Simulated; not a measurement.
Start from this file.

```
CELL_PARAMETERS angstrom
-7.41036 0.00000 0.00000
-1.85259 -7.39401 0.00000
-3.70518 0.00000 7.35814
ATOMIC_POSITIONS crystal
Zr 0.38758 0.13010 0.58754
Zr 0.14549 0.14260 0.10079
Zr 0.88177 0.12902 0.58617
Zr 0.63104 0.11970 0.08629
Zr 0.89958 0.54788 0.34103
Zr 0.64465 0.54637 0.83954
Zr 0.39853 0.55015 0.34051
Zr 0.14645 0.53879 0.83672
Si 0.54951 0.44722 0.58845
Si 0.30222 0.44744 0.09028
Si 0.04687 0.44638 0.59236
Si 0.79931 0.43824 0.08539
Si 0.72980 0.23551 0.33875
Si 0.48340 0.23607 0.83852
Si 0.23367 0.23927 0.34821
Si 0.98788 0.20753 0.84543
Si 0.70189 0.83868 0.58250
Si 0.44066 0.83621 0.08691
Si 0.19393 0.83642 0.58980
Si 0.90170 0.79821 0.08842
Si 0.56091 0.83805 0.34974
Si 0.28752 0.85309 0.84881
Si 0.07528 0.83814 0.34405
Si 0.80931 0.83240 0.82992
C 0.00000 0.00000 0.00000
```

> What crystal do these data define?

The solid is Zr8Si16C. Space group: P1, with no symmetry beyond the lattice. Content of the cell: 8 Zr, 16 Si, 1 C (Z = 1).

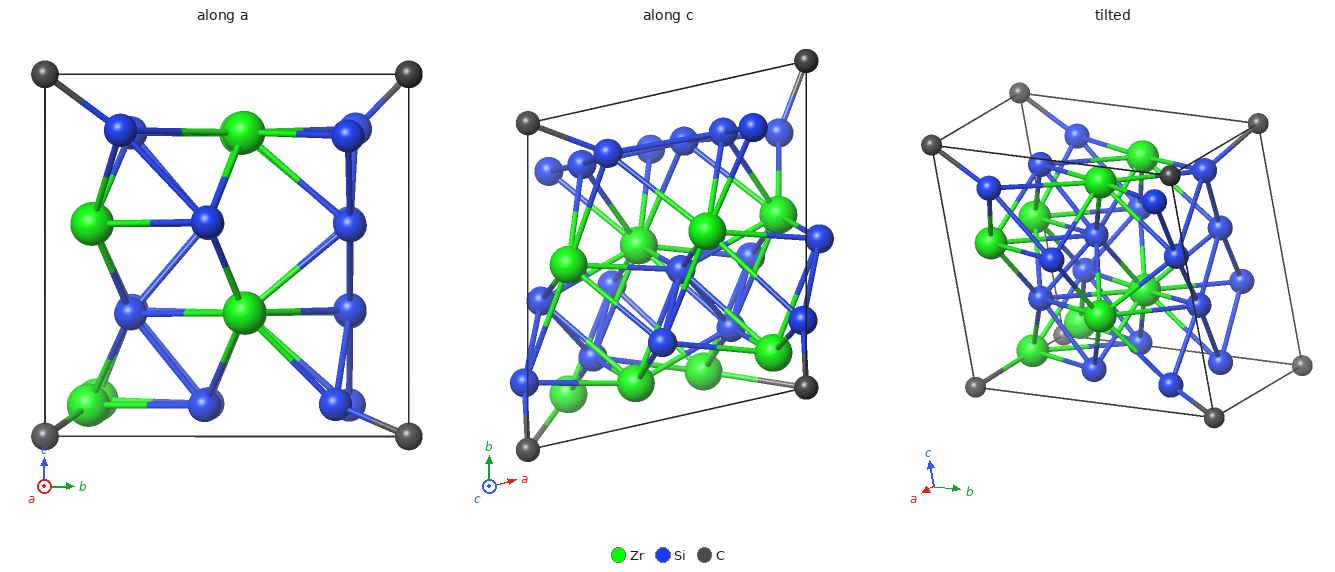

Crystal structure, ball-and-stick style, seen along the a axis, along the c axis and slightly off an axis. The parallelepiped is the simulation cell.

Starting structure: a structure as deposited in the Crystallography Open Database, repeated into a supercell with a point defect put in. Later steps of the study changed the cell or its atoms. The atoms were relaxed in a fixed cell with the program, DFT PBE, scalar-relativistic, plane waves, PAW.

The PBE relaxation behind this (25 atoms in its input) took 5.5 min on 4 threads of Intel Xeon 6975P-C (Granite Rapids), with a peak memory of 1.8 GiB. The command was `dft run input.yaml --threads 4 --pin off --max-ram 10240MiB --backend cpu --events-out ev --progress --plain --runs-dir out`. The host was shared with other jobs. The program was a development build.
